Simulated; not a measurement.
Run report: ScAl$_{8}$Ga$_{7}$P$_{16}$ (charge +1), geometry relaxation (part 2 of 2)

Continued. System: ScAl$_{8}$Ga$_{7}$P$_{16}$ (defect cell, 32 atoms in the cell, total charge +1). Method: DFT PBE, scalar-relativistic, plane waves, PAW, spin-polarised; cutoff 420 eV, 1×1×1 k-mesh, Gaussian smearing of 0.01 eV, collinear spins. The structure derives from a Materials Project entry. It belongs to a series of runs on one base structure; here: Sc on a Ga site (a), charge +1, atoms relaxed at the host's cell.

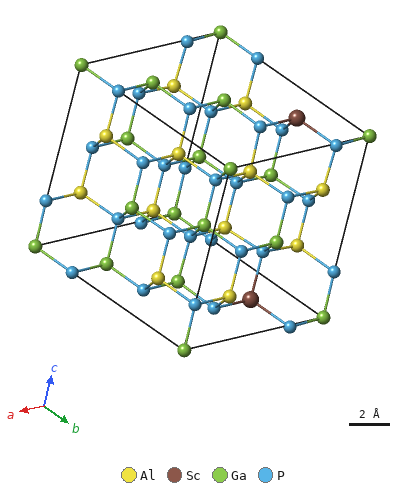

*The geometry at step 2 of the log (ball-and-stick view of the cell of the calculation, seen at an oblique angle).*

**Output, continued**
```
  k-point 0 ↓: bands = ["-42.9110", "-21.5836", "-21.5832", "-21.5832", "-8.5042", "-8.4884", "-8.4884", "-8.4837", "-8.4836", "-8.4796", "-8.4796", "-8.4768", "-8.4768", "-8.4733", "-8.4698", "-8.4606", "-8.4389", "-8.4355", "-8.4355", "-8.4206", "-8.4206", "-8.4183", "-8.4183", "-8.4154", "-8.4001", "-8.3897", "-8.3840", "-8.3840", "-8.3829", "-8.3805", "-8.3744", "-8.3744", "-8.3726", "-8.3602", "-8.3578", "-8.3567", "-8.3488", "-8.3458", "-8.3442", "-5.8849", "-4.4445", "-4.4365", "-4.4189", "-4.3863", "-4.3863", "-4.1676", "-4.1676", "-4.1606", "-4.0938", "-4.0938", "-4.0623", "-3.6683", "-3.3304", "-3.3304", "-3.3267", "-0.3929", "0.0431", "0.4356", "0.6991", "0.7228", "0.7228", "0.7389", "0.7760", "1.3510", "1.3900", "1.4201", "1.4201", "1.5152", "1.5152", "2.4136", "2.7770", "2.8023", "2.8203", "2.8203", "2.8319", "2.8473", "2.8473", "2.8886", "3.1188", "3.1188", "3.1487", "3.5702", "3.5702", "3.5888", "3.8162", "3.8203", "3.8203", "4.0079", "4.8023", "4.8023", "4.8061", "4.8126", "4.8692", "4.9094", "4.9159", "4.9576", "4.9576", "5.0242", "5.1241", "5.1241", "5.7458", "5.7735", "5.7735", "7.2941", "7.4755", "7.5023", "7.5023", "7.8138", "7.9846", "8.3552", "8.7124", "8.8053", "8.9227", "8.9466", "8.9466", "9.1544", "9.1544", "9.3625", "9.3625", "9.5029", "9.5493", "9.9280", "9.9561", "9.9680", "10.0019", "10.0019", "10.3481", "10.3893", "10.3893", "10.7835", "11.5851", "11.6337", "11.6436", "11.6436", "11.6774"]
--- Relaxed structure (3 steps of the walk, 3 accepted, 0 SCFs on fresh bases) ---
  F+E_penalty+E_count = -45028.62926942 eV   max|allowed force component| = 2.342e-2 eV/Å
  atoms:
    - { symbol: Al, position: [0.753461135114576, 0.0010683947862455412, 0.25127502295020265] }
    - { symbol: Al, position: [0.5010683947862454, 0.25346113511457613, 0.25127502295020265] }
    - { symbol: Al, position: [-0.001068394786245569, 0.7502066281639572, 0.2523927403283306] }
    - { symbol: Al, position: [0.2502066281639571, 0.49893160521375457, 0.2523927403283306] }
    - { symbol: Al, position: [0.5021861121643736, 0.749793371836043, 0.7487249770497975] }
    - { symbol: Al, position: [0.7465388648854239, 0.4978138878356265, 0.7476072596716695] }
    - { symbol: Al, position: [0.2497933718360429, 0.002186112164373477, 0.7487249770497975] }
    - { symbol: Al, position: [-0.002186112164373477, 0.24653886488542387, 0.7476072596716695] }
    - { symbol: Sc, position: [0.25, 0.75, 6.957015277901248e-21] }
    - { symbol: Ga, position: [-0.0023177162014405527, 0.0028071429663573313, 6.957015277900978e-21] }
    - { symbol: Ga, position: [0.5028071429663574, 0.4976822837985595, 6.957015277900966e-21] }
    - { symbol: Ga, position: [0.75, 0.25, 6.957015277900854e-21] }
    - { symbol: Ga, position: [-0.0028071429663573365, 0.49719285703364263, 0.49487514083220213] }
    - { symbol: Ga, position: [0.25, 0.25, 0.5] }
    - { symbol: Ga, position: [0.7500000000000001, 0.7500000000000001, 0.5] }
    - { symbol: Ga, position: [0.5023177162014406, 0.0023177162014406, 0.5051248591677979] }
    - { symbol: P, position: [0.7497699351346263, -0.0007338384251662777, 0.49885694989992785] }
    - { symbol: P, position: [0.4992661615748337, 0.2497699351346263, 0.49885694989992785] }
    - { symbol: P, position: [0.00040921167490598487, 0.7509129852346985, 0.5011430501000722] }
    - { symbol: P, position: [0.25091298523469857, 0.5004092116749059, 0.5011430501000722] }
    - { symbol: P, position: [0.513965206038181, 0.7502204941013124, 6.957015277900928e-21] }
    - { symbol: P, position: [0.7529352940367988, 0.5004253870368744, 6.957015277900866e-21] }
    - { symbol: P, position: [0.25022049410131253, 0.013965206038180855, 6.957015277900928e-21] }
    - { symbol: P, position: [0.0004253870368743917, 0.2529352940367988, 6.957015277900854e-21] }
    - { symbol: P, position: [0.7470647059632012, 0.2470647059632013, 0.24749009300007555] }
    - { symbol: P, position: [0.499590788325094, 0.5007338384251662, 0.25050377355979264] }
    - { symbol: P, position: [1.0007338384251663, 0.9995907883250941, 0.25050377355979264] }
    - { symbol: P, position: [0.24977950589868742, 0.7497795058986876, 0.2637447119368683] }
    - { symbol: P, position: [0.4995746129631256, 0.9995746129631256, 0.7525099069999246] }
    - { symbol: P, position: [0.7502300648653735, 0.7490870147653015, 0.7494962264402074] }
    - { symbol: P, position: [0.24908701476530143, 0.25023006486537364, 0.7494962264402074] }
    - { symbol: P, position: [0.9860347939618191, 0.48603479396181914, 0.7362552880631317] }
--- Löwdin populations: 32 sites ---
  site symbol       q [e]    m [muB]
     0     Al      2.5681    -0.0020
     1     Al      2.5681    -0.0020
     2     Al      2.5681    -0.0020
     3     Al      2.5681    -0.0020
     4     Al      2.5681    -0.0020
     5     Al      2.5681    -0.0020
     6     Al      2.5681    -0.0020
     7     Al      2.5681    -0.0020
     8     Sc     10.0592     0.0560
     9     Ga     12.9008     0.0022
    10     Ga     12.9008     0.0022
    11     Ga     12.9063    -0.0005
    12     Ga     12.9008     0.0022
    13     Ga     12.9104     0.0006
    14     Ga     12.9104     0.0006
    15     Ga     12.9008     0.0022
    16      P      5.1506     0.0671
    17      P      5.1506     0.0671
    18      P      5.1506     0.0671
    19      P      5.1506     0.0671
    20      P      5.3465     0.0372
    21      P      5.1509     0.0613
    22      P      5.3465     0.0372
    23      P      5.1509     0.0613
    24      P      5.1509     0.0613
    25      P      5.1506     0.0671
    26      P      5.1506     0.0671
    27      P      5.3465     0.0372
    28      P      5.1509     0.0613
    29      P      5.1506     0.0671
    30      P      5.1506     0.0671
    31      P      5.3465     0.0372
  spilling = 0.004249 (of n_electrons = 205.000000)
```

**File populations.tsv**
```
# site	symbol	l	j	q_up	q_dn
# orbitals = lowdin
# n_electrons = 205.000000
# spilling = 0.004249
0	Al	0_3S	-	0.426343	0.428134
0	Al	1_3P	-	0.856719	0.856919
1	Al	0_3S	-	0.426343	0.428134
1	Al	1_3P	-	0.856719	0.856919
2	Al	0_3S	-	0.426343	0.428134
2	Al	1_3P	-	0.856719	0.856919
3	Al	0_3S	-	0.426343	0.428134
3	Al	1_3P	-	0.856719	0.856919
4	Al	0_3S	-	0.426343	0.428134
4	Al	1_3P	-	0.856719	0.856919
5	Al	0_3S	-	0.426343	0.428134
5	Al	1_3P	-	0.856719	0.856919
6	Al	0_3S	-	0.426343	0.428134
6	Al	1_3P	-	0.856719	0.856919
7	Al	0_3S	-	0.426343	0.428134
7	Al	1_3P	-	0.856719	0.856919
8	Sc	0_3S	-	0.982232	0.982236
8	Sc	0_4S	-	0.249666	0.249269
8	Sc	1_3P	-	2.992270	2.992274
8	Sc	2_3D	-	0.833419	0.777793
9	Ga	0_4S	-	0.539308	0.541259
9	Ga	1_4P	-	0.919123	0.915707
9	Ga	2_3D	-	4.993038	4.992321
10	Ga	0_4S	-	0.539308	0.541259
10	Ga	1_4P	-	0.919123	0.915707
10	Ga	2_3D	-	4.993038	4.992321
11	Ga	0_4S	-	0.541590	0.543987
11	Ga	1_4P	-	0.918415	0.917322
11	Ga	2_3D	-	4.992890	4.992051
12	Ga	0_4S	-	0.539308	0.541259
12	Ga	1_4P	-	0.919123	0.915707
12	Ga	2_3D	-	4.993038	4.992321
13	Ga	0_4S	-	0.543106	0.545472
13	Ga	1_4P	-	0.919431	0.917420
13	Ga	2_3D	-	4.992974	4.992039
14	Ga	0_4S	-	0.543106	0.545472
14	Ga	1_4P	-	0.919431	0.917420
14	Ga	2_3D	-	4.992974	4.992039
15	Ga	0_4S	-	0.539308	0.541259
15	Ga	1_4P	-	0.919123	0.915707
15	Ga	2_3D	-	4.993038	4.992321
16	P	0_3S	-	0.666034	0.664957
16	P	1_3P	-	1.942825	1.876826
17	P	0_3S	-	0.666034	0.664957
17	P	1_3P	-	1.942825	1.876826
18	P	0_3S	-	0.666034	0.664957
18	P	1_3P	-	1.942825	1.876826
19	P	0_3S	-	0.666034	0.664957
19	P	1_3P	-	1.942825	1.876826
20	P	0_3S	-	0.682194	0.681719
20	P	1_3P	-	2.009669	1.972899
21	P	0_3S	-	0.666019	0.665089
21	P	1_3P	-	1.940087	1.879701
22	P	0_3S	-	0.682194	0.681719
22	P	1_3P	-	2.009669	1.972899
23	P	0_3S	-	0.666019	0.665089
23	P	1_3P	-	1.940087	1.879701
24	P	0_3S	-	0.666019	0.665089
24	P	1_3P	-	1.940087	1.879701
25	P	0_3S	-	0.666034	0.664957
25	P	1_3P	-	1.942825	1.876826
26	P	0_3S	-	0.666034	0.664957
26	P	1_3P	-	1.942825	1.876826
27	P	0_3S	-	0.682194	0.681719
27	P	1_3P	-	2.009669	1.972899
28	P	0_3S	-	0.666019	0.665089
28	P	1_3P	-	1.940087	1.879701
29	P	0_3S	-	0.666034	0.664957
29	P	1_3P	-	1.942825	1.876826
30	P	0_3S	-	0.666034	0.664957
30	P	1_3P	-	1.942825	1.876826
31	P	0_3S	-	0.682194	0.681719
31	P	1_3P	-	2.009669	1.972899
```

**Trajectory as extended XYZ (Å, eV, eV/Å), 3 frames, from step=1 to step=3**
```
32
Lattice="0.0000 7.7922 5.5020 0.0000 -7.7922 5.5020 7.7922 0.0000 -5.5020" Properties=species:S:1:pos:R:3:forces:R:3 step=1 energy=-45028.62569
Al    1.9604    5.8604    2.7714   -0.0413   0.0120  -0.0269
Al    1.9604    1.9318    2.7714   -0.0413  -0.0120  -0.0269
Al    1.9643   -5.8565    2.7306    0.0120   0.0413   0.0269
Al    1.9643   -1.9356    2.7306    0.0120  -0.0413   0.0269
Al    5.8317   -1.9318    2.7714    0.0413   0.0120  -0.0269
Al    5.8279    1.9356    2.7306   -0.0120   0.0413   0.0269
Al    5.8317    1.9318   -2.7306    0.0413  -0.0120  -0.0269
Al    5.8279   -1.9356   -2.7714   -0.0120  -0.0413   0.0269
Sc    0.0000   -3.8961    5.5020    0.0000   0.0000   0.0000
Ga    0.0000   -0.0336   -0.0010    0.0000   0.0080   0.0606
Ga    0.0000    0.0336    5.5010    0.0000  -0.0080   0.0606
Ga    0.0000    3.8961    5.5020    0.0000   0.0000   0.0000
Ga    3.8625   -3.8961    0.0010    0.0080   0.0000  -0.0606
Ga    3.8961    0.0000    0.0000    0.0000   0.0000   0.0000
Ga    3.8961    0.0000    5.5020    0.0000   0.0000   0.0000
Ga    3.9296    3.8961    0.0010   -0.0080   0.0000  -0.0606
P     3.8871    5.8491    1.3780    0.0075  -0.0001  -0.0095
P     3.8871    1.9431    1.3780    0.0075   0.0001  -0.0095
P     3.9050   -5.8491    1.3780   -0.0075   0.0001  -0.0095
P     3.9050   -1.9431    1.3780   -0.0075  -0.0001  -0.0095
P     0.0000   -1.8519    6.9554    0.0000   0.1043   0.0310
P     0.0000    1.9644    6.8932    0.0000  -0.0126  -0.0369
P     0.0000    1.8519    1.4534    0.0000  -0.1043   0.0310
P     0.0000   -1.9644    1.3912    0.0000   0.0126  -0.0369
P     1.9317    3.8961    4.1108    0.0126   0.0000   0.0369
P     1.9530   -0.0089    4.1240   -0.0001   0.0075   0.0095
P     1.9530    0.0089    9.6260   -0.0001  -0.0075   0.0095
P     2.0442   -3.8961    4.0486    0.1043   0.0000  -0.0310
P     5.8604   -3.8961    4.1108   -0.0126   0.0000   0.0369
P     5.8392    0.0089    4.1240    0.0001  -0.0075   0.0095
P     5.8392   -0.0089   -1.3780    0.0001   0.0075   0.0095
P     5.7480    3.8961    4.0486   -0.1043   0.0000  -0.0310
32
Lattice="0.0000 7.7922 5.5020 0.0000 -7.7922 5.5020 7.7922 0.0000 -5.5020" Properties=species:S:1:pos:R:3:forces:R:3 step=2 energy=-45028.62927
Al    1.9580    5.8628    2.7689   -0.0130   0.0059  -0.0105
Al    1.9580    1.9294    2.7689   -0.0130  -0.0059  -0.0105
Al    1.9667   -5.8540    2.7331    0.0059   0.0130   0.0105
Al    1.9667   -1.9381    2.7331    0.0059  -0.0130   0.0105
Al    5.8342   -1.9294    2.7689    0.0130   0.0059  -0.0105
Al    5.8255    1.9381    2.7331   -0.0059   0.0130   0.0105
Al    5.8342    1.9294   -2.7331    0.0130  -0.0059  -0.0105
Al    5.8255   -1.9381   -2.7689   -0.0059  -0.0130   0.0105
Sc    0.0000   -3.8961    5.5020    0.0000   0.0000   0.0000
Ga    0.0000   -0.0399    0.0027    0.0000   0.0027   0.0234
Ga    0.0000    0.0399    5.5047    0.0000  -0.0027   0.0234
Ga    0.0000    3.8961    5.5020    0.0000   0.0000   0.0000
Ga    3.8561   -3.8961   -0.0027    0.0027   0.0000  -0.0234
Ga    3.8961    0.0000    0.0000    0.0000   0.0000   0.0000
Ga    3.8961    0.0000    5.5020    0.0000   0.0000   0.0000
Ga    3.9360    3.8961   -0.0027   -0.0027   0.0000  -0.0234
P     3.8872    5.8480    1.3765    0.0067   0.0035  -0.0025
P     3.8872    1.9441    1.3765    0.0067  -0.0035  -0.0025
P     3.9050   -5.8480    1.3765   -0.0067  -0.0035  -0.0025
P     3.9050   -1.9441    1.3765   -0.0067   0.0035  -0.0025
P     0.0000   -1.8409    6.9555    0.0000   0.0034  -0.0108
P     0.0000    1.9676    6.8960    0.0000   0.0016  -0.0172
P     0.0000    1.8409    1.4535    0.0000  -0.0034  -0.0108
P     0.0000   -1.9676    1.3940    0.0000  -0.0016  -0.0172
P     1.9285    3.8961    4.1080   -0.0016   0.0000   0.0172
P     1.9520   -0.0089    4.1255    0.0035   0.0067   0.0025
P     1.9520    0.0089    9.6275    0.0035  -0.0067   0.0025
P     2.0551   -3.8961    4.0484    0.0034   0.0000   0.0108
P     5.8637   -3.8961    4.1080    0.0016   0.0000   0.0172
P     5.8402    0.0089    4.1255   -0.0035  -0.0067   0.0025
P     5.8402   -0.0089   -1.3765   -0.0035   0.0067   0.0025
P     5.7370    3.8961    4.0484   -0.0034   0.0000   0.0108
32
Lattice="0.0000 7.7922 5.5020 0.0000 -7.7922 5.5020 7.7922 0.0000 -5.5020" Properties=species:S:1:pos:R:3:forces:R:3 step=3 energy=-45028.62927
Al    1.9580    5.8628    2.7689   -0.0130   0.0059  -0.0105
Al    1.9580    1.9294    2.7689   -0.0130  -0.0059  -0.0105
Al    1.9667   -5.8540    2.7331    0.0059   0.0130   0.0105
Al    1.9667   -1.9381    2.7331    0.0059  -0.0130   0.0105
Al    5.8342   -1.9294    2.7689    0.0130   0.0059  -0.0105
Al    5.8255    1.9381    2.7331   -0.0059   0.0130   0.0105
Al    5.8342    1.9294   -2.7331    0.0130  -0.0059  -0.0105
Al    5.8255   -1.9381   -2.7689   -0.0059  -0.0130   0.0105
Sc    0.0000   -3.8961    5.5020    0.0000   0.0000   0.0000
Ga    0.0000   -0.0399    0.0027    0.0000   0.0027   0.0234
Ga    0.0000    0.0399    5.5047    0.0000  -0.0027   0.0234
Ga    0.0000    3.8961    5.5020    0.0000   0.0000   0.0000
Ga    3.8561   -3.8961   -0.0027    0.0027   0.0000  -0.0234
Ga    3.8961    0.0000    0.0000    0.0000   0.0000   0.0000
Ga    3.8961    0.0000    5.5020    0.0000   0.0000   0.0000
Ga    3.9360    3.8961   -0.0027   -0.0027   0.0000  -0.0234
P     3.8872    5.8480    1.3765    0.0067   0.0035  -0.0025
P     3.8872    1.9441    1.3765    0.0067  -0.0035  -0.0025
P     3.9050   -5.8480    1.3765   -0.0067  -0.0035  -0.0025
P     3.9050   -1.9441    1.3765   -0.0067   0.0035  -0.0025
P     0.0000   -1.8409    6.9555    0.0000   0.0033  -0.0110
P     0.0000    1.9676    6.8960    0.0000   0.0016  -0.0172
P     0.0000    1.8409    1.4535    0.0000  -0.0033  -0.0110
P     0.0000   -1.9676    1.3940    0.0000  -0.0016  -0.0172
P     1.9285    3.8961    4.1080   -0.0016   0.0000   0.0172
P     1.9520   -0.0089    4.1255    0.0035   0.0067   0.0025
P     1.9520    0.0089    9.6275    0.0035  -0.0067   0.0025
P     2.0551   -3.8961    4.0484    0.0033   0.0000   0.0110
P     5.8637   -3.8961    4.1080    0.0016   0.0000   0.0172
P     5.8402    0.0089    4.1255   -0.0035  -0.0067   0.0025
P     5.8402   -0.0089   -1.3765   -0.0035   0.0067   0.0025
P     5.7370    3.8961    4.0484   -0.0033   0.0000   0.0110
```

This output came from the following input.

**Input**
```yaml
crystal:
  lattice:
    - [0.0, 7.7921502913, 5.5019999399]
    - [0.0, -7.7921502913, 5.5019999399]
    - [7.7921502913, 0.0, -5.5019999399]
  atoms:
    - { symbol: Al, position: [0.7536880448, 0.0016024936, 0.2515905383] }
    - { symbol: Al, position: [0.5016024936, 0.2536880448, 0.2515905383] }
    - { symbol: Al, position: [-0.0016024936, 0.7499880446, 0.2520855512] }
    - { symbol: Al, position: [0.2499880446, 0.4983975064, 0.2520855512] }
    - { symbol: Al, position: [0.5020975065, 0.7500119554, 0.7484094617] }
    - { symbol: Al, position: [0.7463119552, 0.4979024935, 0.7479144488] }
    - { symbol: Al, position: [0.2500119554, 0.0020975065, 0.7484094617] }
    - { symbol: Al, position: [-0.0020975065, 0.2463119552, 0.7479144488] }
    - { symbol: Sc, position: [0.25, 0.75, 0.0], spin: 0.2 }
    - { symbol: Ga, position: [-0.0022397903, 0.002066942, 0.0] }
    - { symbol: Ga, position: [0.502066942, 0.4977602097, 0.0] }
    - { symbol: Ga, position: [0.75, 0.25, 0.0] }
    - { symbol: Ga, position: [-0.002066942, 0.497933058, 0.4956932677] }
    - { symbol: Ga, position: [0.25, 0.25, 0.5] }
    - { symbol: Ga, position: [0.75, 0.75, 0.5] }
    - { symbol: Ga, position: [0.5022397903, 0.0022397903, 0.5043067323] }
    - { symbol: P, position: [0.7499712805, -0.0006642634, 0.4988544691] }
    - { symbol: P, position: [0.4993357366, 0.2499712805, 0.4988544691] }
    - { symbol: P, position: [0.0004812676, 0.7511168114, 0.5011455309] }
    - { symbol: P, position: [0.2511168114, 0.5004812676, 0.5011455309] }
    - { symbol: P, position: [0.5132506824, 0.7509138186, 0.0], spin: 0.2 }
    - { symbol: P, position: [0.7524747845, 0.5003813336, 0.0] }
    - { symbol: P, position: [0.2509138186, 0.0132506824, 0.0], spin: 0.2 }
    - { symbol: P, position: [0.0003813336, 0.2524747845, 0.0] }
    - { symbol: P, position: [0.7475252155, 0.2475252155, 0.2479065492] }
    - { symbol: P, position: [0.4995187324, 0.5006642634, 0.2506355438] }
    - { symbol: P, position: [1.0006642634, 0.9995187324, 0.2506355438] }
    - { symbol: P, position: [0.2490861814, 0.7490861814, 0.2623368638], spin: 0.2 }
    - { symbol: P, position: [0.4996186664, 0.9996186664, 0.7520934508] }
    - { symbol: P, position: [0.7500287195, 0.7488831886, 0.7493644562] }
    - { symbol: P, position: [0.2488831886, 0.2500287195, 0.7493644562] }
    - { symbol: P, position: [0.9867493176, 0.4867493176, 0.7376631362], spin: 0.2 }
  host:
    lattice:
      - [3.8960751457, 0.0, 0.0]
      - [0.0, 3.8960751457, 0.0]
      - [0.0, 0.0, 5.5019999399]
    atoms:
      - { symbol: Al, position: [0.5, 0.5, 0.5] }
      - { symbol: Ga, position: [0.0, 0.0, 0.0] }
      - { symbol: P, position: [0.0, 0.5, 0.2511565535] }
      - { symbol: P, position: [0.5, 0.0, 0.7488434465] }
total_charge: 1
basis:
  ecutwfc: 420
  xc_grid: 2
kpoints:
  mp_grid: { grid: [1, 1, 1], shift: [0.0, 0.0, 0.0] }
hamiltonian:
  xc: pbe
scf:
  occupations: { method: gaussian, width: 0.01 }
output:
  forces: true
  stress: false
  eigenvalues: true
  populations: true
  charged_corrections:
    defect_position: [0.25, 0.75, 0.0]
    epsilon: [[11.5754, 0.0, 0.0], [0.0, 11.5754, 0.0], [0.0, 0.0, 11.6347]]
magnetization:
  spin_polarized: true
relax:
  adjacent_minimum: "off"
  f_tol: 0.025
  max_steps: 45
```

Run as:
```bash
dft run input.yaml --threads 4 --pin off --max-ram 8192MiB --backend cpu --events-out ev --progress --plain --runs-dir out
```

**Summary**

| quantity | value |
| --- | --- |
| outcome | converged |
| electrons treated | 205 |
| free energy | −45028.6293 eV |
| Fermi energy | 5.773 eV |
| gap on the k-point mesh | none (metallic) |
| net moment of the cell | 1.00 μB |
| integrated absolute moment | 1.07 μB |
| final volume | 668.14 Å³ |
| largest force (length of the vector) at the end | 0.024 eV/Å |
| hardware | 4 threads of Arm Neoverse N1, 16 GiB of memory available, shared host |
| wall time | 27 s (CPU time 1.7 min) |
| peak memory | 0.99 GiB |

**Notes**

The k-point mesh is coarse (a preliminary or cheap run), so energies and forces are approximate. The cell is charged and computed with a neutralising background, so its energy and pressure depend on the cell and aren't those of a real crystal.
